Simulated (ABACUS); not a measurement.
Electronic-structure run, with input and output: ZrS2

System: ZrS2 (P-3m1, 3 atoms in the cell).
Method: Kohn-Sham DFT of a periodic cell, PBE, PseudoDojo NC SR 0.4.1 PBE standard, no spin polarisation (ABACUS 3.10.1).

The structure derives from a Materials Project entry. It belongs to a series of runs on one base structure; here: bands on the converged density.

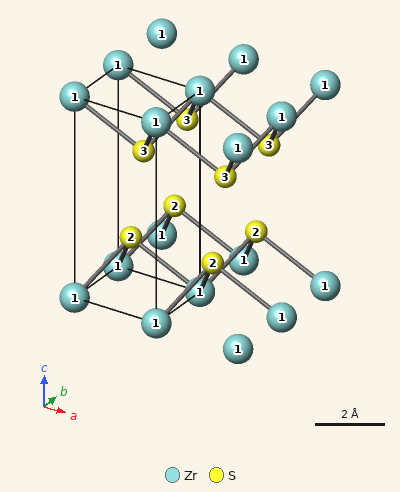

*The structure as given in the input (ball-and-stick view of the cell of the calculation, repeated 2 × 2 × 1, seen slightly off an axis; atoms are numbered from 1 in the order of the input).*

Near neighbours in the crystal (not all of them lie inside the picture): Zr has 6 S at 2.57 Å; S has 3 Zr at 2.57 Å.

Input file
```
INPUT_PARAMETERS
suffix              ZrS2
calculation         nscf
basis_type          lcao
pseudo_dir          ./
orbital_dir         ./
symmetry            -1
dft_functional      pbe
ecutwfc             100.0
pseudo_rcut         10
nspin               1
nbands              18
ks_solver           genelpa
smearing_method     fd
smearing_sigma      0.00367493
scf_thr             1e-07
scf_nmax            100
mixing_type         broyden
mixing_beta         0.7
init_chg            file
out_band            1
```

File STRU
```
ATOMIC_SPECIES
Zr 91.2240 Zr.upf
S 32.0600 S.upf

NUMERICAL_ORBITAL
Zr_confined-atom_8au_2s1p1d.orb
S_confined-atom_7au_1s1p.orb

LATTICE_CONSTANT
1.8897261246

LATTICE_VECTORS
3.6913825498 0.0000000000 0.0000000000
-1.8456912749 3.1968310632 0.0000000000
0.0000000000 0.0000000000 6.0410770100

ATOMIC_POSITIONS
Direct

Zr
0.0
1
0.0000000000 0.0000000000 0.0000000000 1 1 1

S
0.0
2
0.3333333333 0.6666666667 0.2379099700 1 1 1
0.6666666667 0.3333333333 0.7620900300 1 1 1
```

File KPT
```
K_POINTS
12
Line
0.00000000 0.00000000 0.00000000 10 // G
0.50000000 0.00000000 0.00000000 10 // M
0.33333333 0.33333333 0.00000000 10 // K
0.00000000 0.00000000 0.00000000 10 // G
0.00000000 0.00000000 0.50000000 10 // A
0.50000000 0.00000000 0.50000000 10 // L
0.33333333 0.33333333 0.50000000 10 // H
0.00000000 0.00000000 0.50000000 1 // A
0.50000000 0.00000000 0.50000000 10 // L
0.50000000 0.00000000 0.00000000 1 // M
0.33333333 0.33333333 0.00000000 10 // K
0.33333333 0.33333333 0.50000000 1 // H
```

Machine: 4 threads of Intel Xeon @ 2.50GHz (Skylake/Cascade Lake), 16 GiB of memory available, shared host.

Command:
```bash
OMP_NUM_THREADS=1 mpirun -np 4 abacus > log
```

Log
```
ABACUS v3.10.1

               Atomic-orbital Based Ab-initio Computation at UStc

 ------------------------------------------------------------------------------------

 READING GENERAL INFORMATION
                           global_out_dir = OUT.ZrS2/
                           global_in_card = INPUT
                               pseudo_dir = ./
                              orbital_dir = ./
                                    DSIZE = 4
                                    GSIZE = 1

 READING UNITCELL INFORMATION
                                    ntype = 2
                  lattice constant (Bohr) = 1.88973
              lattice constant (Angstrom) = 1

 READING ATOM TYPE 1
                               atom label = Zr
                      L=0, number of zeta = 2
                      L=1, number of zeta = 1
                      L=2, number of zeta = 1
             number of atom for this type = 1

 READING ATOM TYPE 2
                               atom label = S
                      L=0, number of zeta = 1
                      L=1, number of zeta = 1
             number of atom for this type = 2

                        TOTAL ATOM NUMBER = 3
DIRECT COORDINATES
    atom                   x                   y                   z     mag                  vx                  vy                  vz
taud_Zr1            0.0000000000        0.0000000000        0.0000000000  0.0000        0.0000000000        0.0000000000        0.0000000000
taud_S1            0.3333333333        0.6666666667        0.2379099700  0.0000        0.0000000000        0.0000000000        0.0000000000
taud_S2            0.6666666667        0.3333333333        0.7620900300  0.0000        0.0000000000        0.0000000000        0.0000000000

                          Volume (Bohr^3) = 481.083
                             Volume (A^3) = 71.289

 Lattice vectors: (Cartesian coordinate: in unit of a_0)
             +3.69138                  +0                  +0
             -1.84569            +3.19683                  +0
                   +0                  +0            +6.04108
 Reciprocal vectors: (Cartesian coordinate: in unit of 2 pi/a_0)
            +0.270901           +0.156405                  -0
                   -0            +0.31281                  -0
                   +0                  -0           +0.165533
 The esolver type has been set to : ksdft_lcao

                PAO radial cut off (Bohr) = 10

 Read in pseudopotential file is Zr.upf
                     pseudopotential type = NC
          exchange-correlation functional = PBE
                 nonlocal core correction = 1
                        valence electrons = 12
                                     lmax = 2
                           number of zeta = 4
                     number of projectors = 6
                           L of projector = 0
                           L of projector = 0
                           L of projector = 1
                           L of projector = 1
                           L of projector = 2
                           L of projector = 2
                PAO radial cut off (Bohr) = 10

 Read in pseudopotential file is S.upf
                     pseudopotential type = NC
          exchange-correlation functional = PBE
                 nonlocal core correction = 1
                        valence electrons = 6
                                     lmax = 2
                           number of zeta = 2
                     number of projectors = 6
                           L of projector = 0
                           L of projector = 0
                           L of projector = 1
                           L of projector = 1
                           L of projector = 2
                           L of projector = 2
     initial pseudo atomic orbital number = 18

 SETUP THE ELECTRONS NUMBER
            electron number of element Zr = 12
      total electron number of element Zr = 12
             electron number of element S = 6
       total electron number of element S = 12
            AUTOSET number of electrons:  = 24
                           occupied bands = 12
                                   NLOCAL = 18
                                   NBANDS = 18
                                   NBANDS = 18
                                   NLOCAL = 18

%%%%%%%%%%%%%%%%%%%%%%%%%%%%%%%%%%%%%%%%%%%%%%%%%%%%%%%%%%%%%%%%%%%%%%%%%%%%%%%%%%%%%%%%%%%%%%%%%%%%%%%%%%
 Warning: the number of valence electrons in pseudopotential > 4 for Zr: [Kr] 4d2 5s2
 Pseudopotentials with additional electrons can yield (more) accurate outcomes, but may be less efficient.
 If you're confident that your chosen pseudopotential is appropriate, you can safely ignore this warning.
%%%%%%%%%%%%%%%%%%%%%%%%%%%%%%%%%%%%%%%%%%%%%%%%%%%%%%%%%%%%%%%%%%%%%%%%%%%%%%%%%%%%%%%%%%%%%%%%%%%%%%%%%%

 SETUP THE PLANE WAVE BASIS
 energy cutoff for charge/potential (unit:Ry) = 400
            fft grid for charge/potential = [ 45, 45, 75 ]
                        fft grid division = [ 5, 5, 5 ]
        big fft grid for charge/potential = [ 9, 9, 15 ]
                                     nbxx = 324
                                     nrxx = 40500

 SETUP PLANE WAVES FOR CHARGE/POTENTIAL
                    number of plane waves = 64909
                         number of sticks = 1345

 PARALLEL PW FOR CHARGE/POTENTIAL
     PROC   COLUMNS(POT)             PW
        1            336          16226
        2            337          16231
        3            336          16228
        4            336          16224
 --------------- sum -------------------
        4           1345          64909
                            number of |g| = 2854
                                  max |g| = 36.1782
                                  min |g| = 0

----------- Double Check Mixing Parameters Begin ------------
mixing_type: broyden
mixing_beta: 0.7
mixing_gg0: 1
mixing_gg0_min: 0.1
mixing_ndim: 8
----------- Double Check Mixing Parameters End ------------

 SETUP K-POINTS
                                    nspin = 1
                                   nkstot = 93
K-POINTS DIRECT COORDINATES
 KPOINTS    DIRECT_X    DIRECT_Y    DIRECT_Z  WEIGHT
       1  0.00000000  0.00000000  0.00000000  1.0000
       2  0.05000000  0.00000000  0.00000000  1.0000
       3  0.10000000  0.00000000  0.00000000  1.0000
       4  0.15000000  0.00000000  0.00000000  1.0000
       5  0.20000000  0.00000000  0.00000000  1.0000
       6  0.25000000  0.00000000  0.00000000  1.0000
       7  0.30000000  0.00000000  0.00000000  1.0000
       8  0.35000000  0.00000000  0.00000000  1.0000
       9  0.40000000  0.00000000  0.00000000  1.0000
      10  0.45000000  0.00000000  0.00000000  1.0000
      11  0.50000000  0.00000000  0.00000000  1.0000
      12  0.48333333  0.03333333  0.00000000  1.0000
      13  0.46666667  0.06666667  0.00000000  1.0000
      14  0.45000000  0.10000000  0.00000000  1.0000
      15  0.43333333  0.13333333  0.00000000  1.0000
      16  0.41666666  0.16666666  0.00000000  1.0000
      17  0.40000000  0.20000000  0.00000000  1.0000
      18  0.38333333  0.23333333  0.00000000  1.0000
      19  0.36666666  0.26666666  0.00000000  1.0000
      20  0.35000000  0.30000000  0.00000000  1.0000
      21  0.33333333  0.33333333  0.00000000  1.0000
      22  0.30000000  0.30000000  0.00000000  1.0000
      23  0.26666666  0.26666666  0.00000000  1.0000
      24  0.23333333  0.23333333  0.00000000  1.0000
      25  0.20000000  0.20000000  0.00000000  1.0000
      26  0.16666666  0.16666666  0.00000000  1.0000
      27  0.13333333  0.13333333  0.00000000  1.0000
      28  0.10000000  0.10000000  0.00000000  1.0000
      29  0.06666667  0.06666667  0.00000000  1.0000
      30  0.03333333  0.03333333  0.00000000  1.0000
[... 63 further k points ...]

           k-point number in this process = 93
       minimum distributed K point number = 93

[... K-POINTS CARTESIAN COORDINATES: 93 rows ...]

[... K-POINTS DIRECT COORDINATES: 93 rows ...]

 SETUP PLANE WAVES FOR WAVE FUNCTIONS
     energy cutoff for wavefunc (unit:Ry) = 100
              fft grid for wave functions = [ 45, 45, 75 ]
                    number of plane waves = 9885
                         number of sticks = 379

 PARALLEL PW FOR WAVE FUNCTIONS
     PROC   COLUMNS(POT)             PW
        1             95           2473
        2             95           2473
        3             94           2468
        4             95           2471
 --------------- sum -------------------
        4            379           9885

 SET NONLOCAL PSEUDOPOTENTIAL PROJECTORS
 SET NONLOCAL PSEUDOPOTENTIAL PROJECTORS
 max number of nonlocal projetors among all species is 6

 -------------------------------------------
 NONSELF-CONSISTENT
 -------------------------------------------

 SETUP SEARCHING RADIUS FOR PROGRAM TO SEARCH ADJACENT ATOMS
                  longest orb rcut (Bohr) = 8
   longest nonlocal projector rcut (Bohr) = 1.66
                     search radius (Bohr) = 19.3
              searching radius is (Bohr)) = 19.3
         searching radius unit is (Bohr)) = 1.89
                         PeriodicBoundary = 1
                        Radius(unit:lat0) = 10.2
                                   glayer = [ 5, 5, 3 ]
                             glayer_minus = [ 4, 4, 2 ]

Find the coordinate range of the input atom(unit:lat0).
                                  min_tau = [ -22.1, -12.8, -12.1 ]
                                  max_tau = [ 24, 14.9, 16.7 ]
                                BoxNumber = [ 9, 9, 5 ]

 SETUP EXTENDED REAL SPACE GRID FOR GRID INTEGRATION
                          real space grid = [ 45, 45, 75 ]
                 big cell numbers in grid = [ 9, 9, 15 ]
             meshcell numbers in big cell = [ 5, 5, 5 ]
                        extended fft grid = [ 12, 12, 11 ]
                dimension of extened grid = [ 34, 34, 38 ]
                            UnitCellTotal = 75
              Atom number in sub-FFT-grid = 3
    Local orbitals number in sub-FFT-grid = 18
                                ParaV.nnr = 2895
                                 init_chg = file
 try to read charge from file
 Read in the charge density: OUT.ZrS2//ZrS2-CHARGE-DENSITY.restart

 LCAO ALGORITHM --------------- ION=   1  ELEC=   1--------------------------------
[... levels at 93 k points of this process ...]

 Density error is 0.00000000000
----------------------------------------------------------
     Energy           Rydberg                 eV
----------------------------------------------------------
 E_KohnSham     -145.4773747961      -1979.3212273092
 E_KS(sigma->0) -145.4773734739      -1979.3212093185
 E_Harris       -145.4773747961      -1979.3212273092
 E_band         -13.2417446333       -180.1631784742
 E_one_elec     -54.4658582666       -741.0460188862
 E_Hartree      35.0265974433        476.5613067805
 E_xc           -32.8210096030       -446.5527447134
 E_Ewald        -93.2171017252       -1268.2837345088
 E_entropy(-TS) -0.0000026446        -0.0000359813
 E_descf        0.0000000000         0.0000000000
 E_exx          0.0000000000         0.0000000000
 E_Fermi        0.5333895105         7.2571365965
----------------------------------------------------------

 charge density convergence is achieved
 final etot is -1979.3212273 eV
 EFERMI = 7.2571365965 eV

 STATE ENERGY(eV) AND OCCUPATIONS    NSPIN == 1
 1/93 kpoint (Cartesian) = 0.0000 0.0000 0.0000 (2040 pws)
       1       -42.8271      0.0215054
       2       -20.8852      0.0215054
       3       -20.8462      0.0215054
       4       -20.8462      0.0215054
       5       -6.41245      0.0215054
       6       -4.77065      0.0215054
       7        2.39644      0.0215054
       8        3.39883      0.0215054
       9        3.39883      0.0215054
      10        6.61202      0.0215053
      11        6.61202      0.0215053
      12        6.82776      0.0215014
      13        7.81727    2.93267e-07
      14        7.81727    2.93267e-07
      15        9.21289    2.21331e-19
      16        11.9540    3.43660e-43
      17        11.9540    3.43660e-43
      18        13.5878    2.21503e-57

 2/93 kpoint (Cartesian) = 0.013545 0.0078202 0.0000 (2030 pws)
       1       -42.8266      0.0215054
       2       -20.8837      0.0215054
       3       -20.8530      0.0215054
       4       -20.8476      0.0215054
       5       -6.38521      0.0215054
       6       -4.78491      0.0215054
       7        2.43201      0.0215054
       8        3.38847      0.0215054
       9        3.42070      0.0215054
      10        6.38771      0.0215054
      11        6.49232      0.0215054
      12        6.83484      0.0215008
      13        7.90830    4.74946e-08
      14        7.94291    2.37693e-08
      15        9.22823    1.62866e-19
      16        11.9355    4.97256e-43
      17        11.9499    3.73273e-43
      18        13.7133    1.79926e-58

 3/93 kpoint (Cartesian) = 0.027090 0.015640 0.0000 (2012 pws)
       1       -42.8252      0.0215054
       2       -20.8796      0.0215054
       3       -20.8726      0.0215054
       4       -20.8517      0.0215054
       5       -6.30540      0.0215054
       6       -4.82523      0.0215054
       7        2.53670      0.0215054
       8        3.36210      0.0215054
       9        3.48352      0.0215054
      10        5.87860      0.0215054
      11        6.23524      0.0215054
      12        6.84236      0.0215000
      13        8.04406    3.14339e-09
      14        8.21482    1.03331e-10
      15        9.27444    6.46393e-20
      16        11.8945    1.12982e-42
      17        11.9426    4.31609e-43
      18        14.0667    1.53183e-61

 4/93 kpoint (Cartesian) = 0.040635 0.023461 0.0000 (2009 pws)
       1       -42.8231      0.0215054
       2       -20.9039      0.0215054
       3       -20.8723      0.0215054
       4       -20.8581      0.0215054
       5       -6.17890      0.0215054
       6       -4.88486      0.0215054
       7        2.70269      0.0215054
       8        3.33348      0.0215054
       9        3.57858      0.0215054
      10        5.26794      0.0215054
      11        5.95895      0.0215054
      12        6.80774      0.0215027
      13        8.11641    7.39579e-10
      14        8.50761    2.95873e-13
      15        9.34861    1.46637e-20
      16        11.8757    1.64433e-42
      17        11.9459    4.04268e-43
      18        14.5818    5.14282e-66

 5/93 kpoint (Cartesian) = 0.054180 0.031281 0.0000 (2007 pws)
       1       -42.8203      0.0215054
       2       -20.9424      0.0215054
       3       -20.8661      0.0215054
       4       -20.8637      0.0215054
       5       -6.01592      0.0215054
       6       -4.95365      0.0215054
       7        2.90385      0.0215054
       8        3.33064      0.0215054
       9        3.69026      0.0215054
      10        4.65067      0.0215054
      11        5.71880      0.0215054
      12        6.68582      0.0215051
      13        8.12399    6.35599e-10
      14        8.75977    1.90930e-15
      15        9.44039    2.33897e-21
      16        11.9313    5.40838e-43
      17        11.9762    2.20344e-43
      18        15.1738    3.71020e-71

 6/93 kpoint (Cartesian) = 0.067725 0.039101 0.0000 (1993 pws)
       1       -42.8173      0.0215054
       2       -20.9848      0.0215054
       3       -20.8750      0.0215054
       4       -20.8540      0.0215054
       5       -5.83259      0.0215054
       6       -5.01823      0.0215054
       7        3.03635      0.0215054
       8        3.43618      0.0215054
       9        3.79614      0.0215054
      10        4.10431      0.0215054
      11        5.54491      0.0215054
      12        6.45832      0.0215054
      13        8.09178    1.21049e-09
      14        8.94370    4.82198e-17
      15        9.53126    3.79993e-22
      16        12.0439    5.69290e-44
      17        12.0821    2.65274e-44
      18        15.7684    2.53990e-76

[... levels at 87 further k points ...]

 --------------------------------------------
 !FINAL_ETOT_IS -1979.321227309203 eV
 --------------------------------------------

 Output bands in file: OUT.ZrS2/BANDS_1.dat
```

Standard output
```
ABACUS v3.10.1

               Atomic-orbital Based Ab-initio Computation at UStc

%%%%%%%%%%%%%%%%%%%%%%%%%%%%%%%%%%%%%%%%%%%%%%%%%%%%%%%%%%%%%%%%%%%%%%%%%%%%%%%%%%%%%%%%%%%%%%%%%%%%%%%%%
 Warning: the number of valence electrons in pseudopotential > 4 for Zr: [Kr] 4d2 5s2
 Pseudopotentials with additional electrons can yield (more) accurate outcomes, but may be less efficient.
 If you're confident that your chosen pseudopotential is appropriate, you can safely ignore this warning.
%%%%%%%%%%%%%%%%%%%%%%%%%%%%%%%%%%%%%%%%%%%%%%%%%%%%%%%%%%%%%%%%%%%%%%%%%%%%%%%%%%%%%%%%%%%%%%%%%%%%%%%%%

 UNIFORM GRID DIM        : 45 * 45 * 75
 UNIFORM GRID DIM(BIG)   : 9 * 9 * 15
 ---------------------------------------------------------
 ---------------------------------------------------------
 SPIN    KPOINTS         PROCESSORS  THREADS     NBASE
 1       93              4           4           18
 ---------------------------------------------------------
 Use Systematically Improvable Atomic bases
 ---------------------------------------------------------
 ELEMENT ORBITALS        NBASE       NATOM       XC
 Zr      2s1p1d-8au      10          1
 S       1s1p-7au        4           2
 ---------------------------------------------------------
 Initial plane wave basis and FFT box
 ---------------------------------------------------------
 -------------------------------------------
 NONSELF-CONSISTENT :
 -------------------------------------------
 START CHARGE      : file
 ITER       ETOT/eV          EDIFF/eV         DRHO     TIME/s
 GE1     -1.97932123e+03   0.00000000e+00   0.0000e+00   0.45
```

Summary

```json
{"quantity": "outcome", "value": "converged"}
{"quantity": "space group (tolerance 0.01 Å)", "value": "P-3m1 (164)"}
{"quantity": "electrons treated", "value": "24"}
{"quantity": "Fermi energy of the self-consistent step", "value": "7.258 eV"}
{"quantity": "gap on the band path", "value": "0.83 eV"}
{"quantity": "wall time", "value": "1.9 s (CPU time 6.9 s)"}
{"quantity": "peak memory", "value": "0.44 GiB"}
```

Notes

Settings noted for this run: bands on the converged density. The settings depart from the standard set-up of this series, which can bear on the numbers. Points of doubt noted for this run: home made orbitals.
